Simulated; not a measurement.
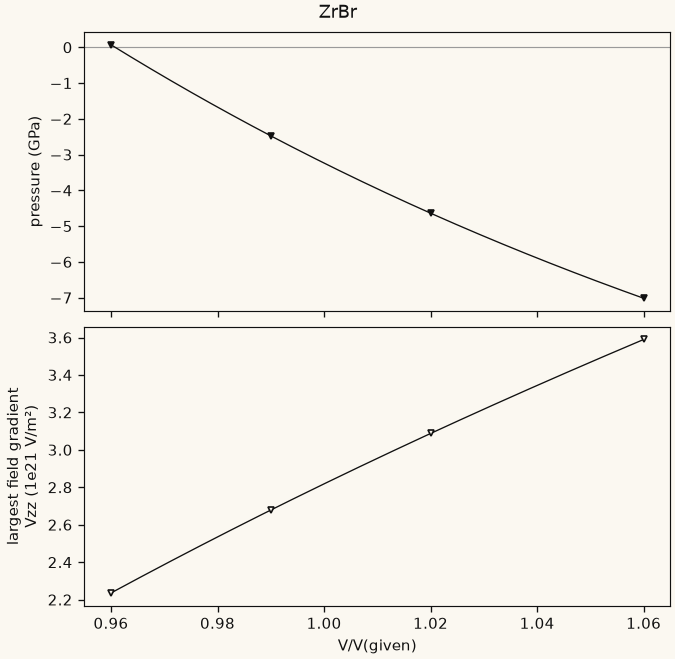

Plotted: pressure and largest field gradient Vzz against V/V(given) for ZrBr, space group R-3m (No. 166).

Cell as given: a = 9.573 Å, b = 9.573 Å, c = 9.573 Å, α = 21.09°, β = 21.09°, γ = 21.09°; 4 atoms.

Computed with an electronic-structure code: periodic Kohn-Sham DFT of a crystal at fixed atoms, scaled to the stated factor times the given cell; pressure positive in compression. Level: LDA.

method all-electron PAW; relativity scalar; k mesh 10×10×10; occupations Fermi–Dirac; smearing width 0.02 eV; nucleus Gaussian.

V(given) is 24.86 Å³/atom.

Give the values behind the plot as a table.

| V/V(given) | pressure (GPa) | largest field gradient Vzz (1e21 V/m²) |
| --- | --- | --- |
| 0.96 | 0.074 | 2.236 |
| 0.99 | −2.473 | 2.679 |
| 1.02 | −4.635 | 3.088 |
| 1.06 | −7.014 | 3.590 |

Note: no gap: field gradients move with the k mesh; the atomic fractions, and in a volume scan the shape, are frozen while scaling, which makes layered, chain and framework solids too stiff.

Time and hardware: 4 timed runs behind this (inputs of 4 atoms) took 46 to 50 s of wall time each, on one thread of Arm Neoverse V1. Launch command: `dft run input.yaml --threads 1 --pin off --max-ram 4096MiB --backend cpu --events-out ev --progress --plain --runs-dir out`. The hosts were shared, and the program was a development build.
